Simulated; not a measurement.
# SiO$_{2}$: what the fields show

Input file:

```
crystal:
  lattice:
    - [0.0, 8.6920006247, 0.0]
    - [-7.5274933507, -4.3460003124, 0.0]
    - [0.0, 0.0, 11.0178245311]
  atoms:
    - { symbol: Si, position: [0.1587876023, 0.3175752046, 0.1666666667] }
    - { symbol: Si, position: [0.1587876023, 0.3175752046, 0.6666666667] }
    - { symbol: Si, position: [0.825454269, 0.6509085379, 0.1666666667] }
    - { symbol: Si, position: [0.825454269, 0.6509085379, 0.6666666667] }
    - { symbol: Si, position: [0.4921209356, 0.9842418713, 0.1666666667] }
    - { symbol: Si, position: [0.4921209356, 0.9842418713, 0.6666666667] }
    - { symbol: Si, position: [0.3490914621, 0.174545731, 0.3333333333] }
    - { symbol: Si, position: [0.3490914621, 0.174545731, 0.8333333333] }
    - { symbol: Si, position: [0.0157581287, 0.5078790644, 0.3333333333] }
    - { symbol: Si, position: [0.0157581287, 0.5078790644, 0.8333333333] }
    - { symbol: Si, position: [0.6824247954, 0.8412123977, 0.3333333333] }
    - { symbol: Si, position: [0.6824247954, 0.8412123977, 0.8333333333] }
    - { symbol: Si, position: [0.4921209356, 0.5078790644, 0.5] }
    - { symbol: Si, position: [0.4921209356, 0.5078790644, 0.0] }
    - { symbol: Si, position: [0.1587876023, 0.8412123977, 0.5] }
    - { symbol: Si, position: [0.1587876023, 0.8412123977, 0.0] }
    - { symbol: Si, position: [0.825454269, 0.174545731, 0.5] }
    - { symbol: Si, position: [0.825454269, 0.174545731, 0.0] }
    - { symbol: O, position: [0.556849529, 0.6992881588, 0.4361972535] }
    - { symbol: O, position: [0.556849529, 0.6992881588, 0.9361972535] }
    - { symbol: O, position: [0.2235161957, 0.0326214921, 0.4361972535] }
    - { symbol: O, position: [0.2235161957, 0.0326214921, 0.9361972535] }
    - { symbol: O, position: [0.8901828624, 0.3659548254, 0.4361972535] }
    - { symbol: O, position: [0.8901828624, 0.3659548254, 0.9361972535] }
    - { symbol: O, position: [0.6340451746, 0.524228037, 0.1028639202] }
    - { symbol: O, position: [0.6340451746, 0.524228037, 0.6028639202] }
    - { symbol: O, position: [0.3007118412, 0.8575613703, 0.1028639202] }
    - { symbol: O, position: [0.3007118412, 0.8575613703, 0.6028639202] }
    - { symbol: O, position: [0.9673785079, 0.1908947036, 0.1028639202] }
    - { symbol: O, position: [0.9673785079, 0.1908947036, 0.6028639202] }
    - { symbol: O, position: [0.8091052964, 0.7764838043, 0.2695305868] }
    - { symbol: O, position: [0.8091052964, 0.7764838043, 0.7695305868] }
    - { symbol: O, position: [0.475771963, 0.1098171376, 0.2695305868] }
    - { symbol: O, position: [0.475771963, 0.1098171376, 0.7695305868] }
    - { symbol: O, position: [0.1424386297, 0.443150471, 0.2695305868] }
    - { symbol: O, position: [0.1424386297, 0.443150471, 0.7695305868] }
    - { symbol: O, position: [0.3007118412, 0.443150471, 0.0638027465] }
    - { symbol: O, position: [0.3007118412, 0.443150471, 0.5638027465] }
    - { symbol: O, position: [0.9673785079, 0.7764838043, 0.0638027465] }
    - { symbol: O, position: [0.9673785079, 0.7764838043, 0.5638027465] }
    - { symbol: O, position: [0.6340451746, 0.1098171376, 0.0638027465] }
    - { symbol: O, position: [0.6340451746, 0.1098171376, 0.5638027465] }
    - { symbol: O, position: [0.475771963, 0.3659548254, 0.3971360798] }
    - { symbol: O, position: [0.475771963, 0.3659548254, 0.8971360798] }
    - { symbol: O, position: [0.1424386297, 0.6992881588, 0.3971360798] }
    - { symbol: O, position: [0.1424386297, 0.6992881588, 0.8971360798] }
    - { symbol: O, position: [0.8091052964, 0.0326214921, 0.3971360798] }
    - { symbol: O, position: [0.8091052964, 0.0326214921, 0.8971360798] }
    - { symbol: O, position: [0.2235161957, 0.1908947036, 0.2304694132] }
    - { symbol: O, position: [0.2235161957, 0.1908947036, 0.7304694132] }
    - { symbol: O, position: [0.8901828624, 0.524228037, 0.2304694132] }
    - { symbol: O, position: [0.8901828624, 0.524228037, 0.7304694132] }
    - { symbol: O, position: [0.556849529, 0.8575613703, 0.2304694132] }
    - { symbol: O, position: [0.556849529, 0.8575613703, 0.7304694132] }
basis:
  ecutwfc: 420
  xc_grid: 2
kpoints:
  mp_grid: { grid: [2, 2, 2], shift: [0.0, 0.0, 0.0] }
hamiltonian:
  xc: pbe
scf:
  occupations: { method: gaussian, width: 0.01 }
output:
  forces: true
  stress: true
  eigenvalues: true
  write_density: true
  write_potential: true
  elf: true
  volumetric_format: npy
```

Run with:

```sh
dft run input.yaml --threads 8 --pin off --max-ram 22528MiB --backend cpu --events-out ev --progress --plain --runs-dir out
```

Space group P3₁21.

Theory: DFT PBE, scalar-relativistic, plane waves, PAW.

Core electrons are frozen (PAW), and the valence fields are smoothed inside the atomic spheres.

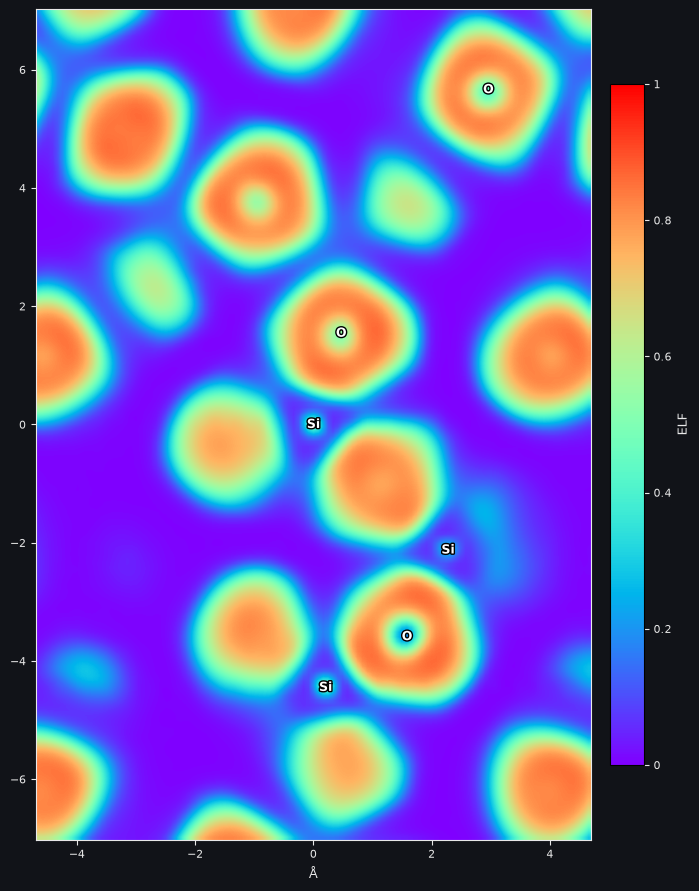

Figure 1. ELF on the (101) plane of the calculation cell.

### Read the bonding off the picture.

- Atoms in the plane: Si and O.
- Atoms just off the plane (Si, 0.9 Å away and O, 0.3 Å away) can leave unmarked features too.
- Si–O (1.63 Å): the ELF peaks at about 0.85 between the atoms; a polar covalent bond.
- The ELF also peaks beside O, away from the bonds: lone-pair regions.

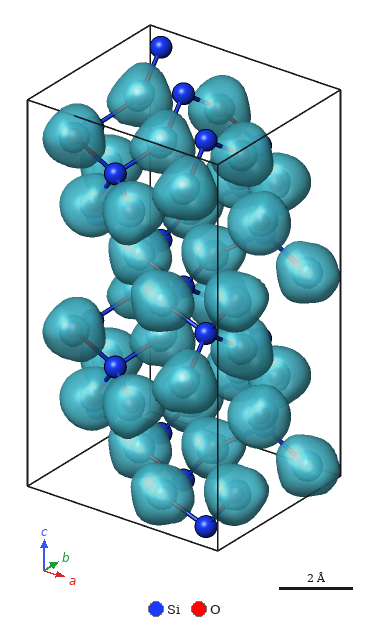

Figure 2. Isosurface of the electron localisation function at 0.75 (cyan), seen slightly off an axis. Only the valence region is drawn (cores and ρ < 0.01 e/Å³ removed). Sticks mark near contacts.

### Where are the electrons localised?

At this value the surface marks out 36 regions on O in which the atom's valence shell and bonds are merged, counted in one cell of 54 atoms. Regions shared between cells count once.

### Does the calculation make it a metal, or give it a gap?

It is gapped, with a Kohn–Sham gap of 5.7 eV on the k-point mesh (the band edges may lie off the mesh, which would make the gap smaller).

A run of the PBE single point behind this (54 atoms in its input) needed 14 s of wall time on 8 threads of Intel Xeon at 2.5 GHz (Skylake/Cascade Lake), with a peak memory of 2.8 GiB. The host was shared, so the time is rough. The program was a development build.
